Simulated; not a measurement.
System: rocksalt AgCl, space group Fm-3m (No. 225), 2 atoms in the primitive cell.

Space group Fm-3m (No. 225). a = 5.470 Å, b = 5.470 Å, c = 5.470 Å, α = 90.00°, β = 90.00°, γ = 90.00°
| atom | site | symmetry | x | y | z |
| --- | --- | --- | --- | --- | --- |
| Ag | 4a | m-3m | 0.0000 | 0.0000 | 0.0000 |
| Cl | 4b | m-3m | 0.5000 | 0.0000 | 0.0000 |

Level of theory: PBEsol, all-electron LAPW, no spin polarisation, no spin-orbit coupling, 8×8×8 k mesh, Fermi-Dirac smearing of 0.05 eV.

Predict the main features of the band structure. The path is Γ–X–W–K–Γ–L–U–W.

The bands leave a gap. The gap along this path is 0.73 eV and indirect, from the valence-band top at L to the conduction-band bottom at Γ; the smallest direct gap is 2.98 eV, between K and Γ. Two bands meet at the valence-band top at L: it is doubly degenerate (spin aside). The top valence band spans 2.5 eV and the lowest conduction band 4.4 eV. The direct gaps are 4.61 eV at U, 4.15 eV at X and 3.91 eV at L.

LDA, GGA and most meta-GGA functionals understate gaps.

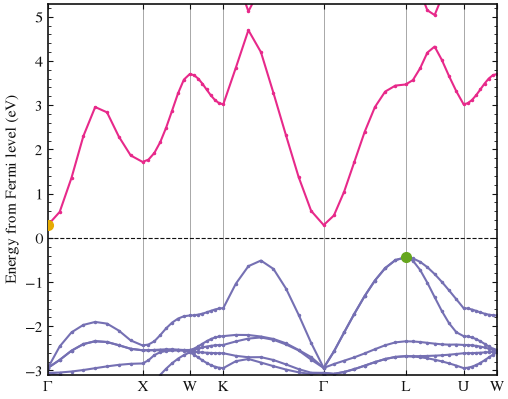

Band structure. Energies are counted from the Fermi level. The path runs straight from each named point to the next.

The PBEsol band structure behind this (2 atoms in its input) took 8.9 s on one thread of AMD EPYC 7R43 (Zen 3), with a peak memory of 0.32 GiB. Command: `dft run input.yaml --threads 1 --pin off --max-ram 3072MiB --backend cpu --events-out ev --progress --plain --runs-dir out`. The host was shared with other jobs. The program was a development build.
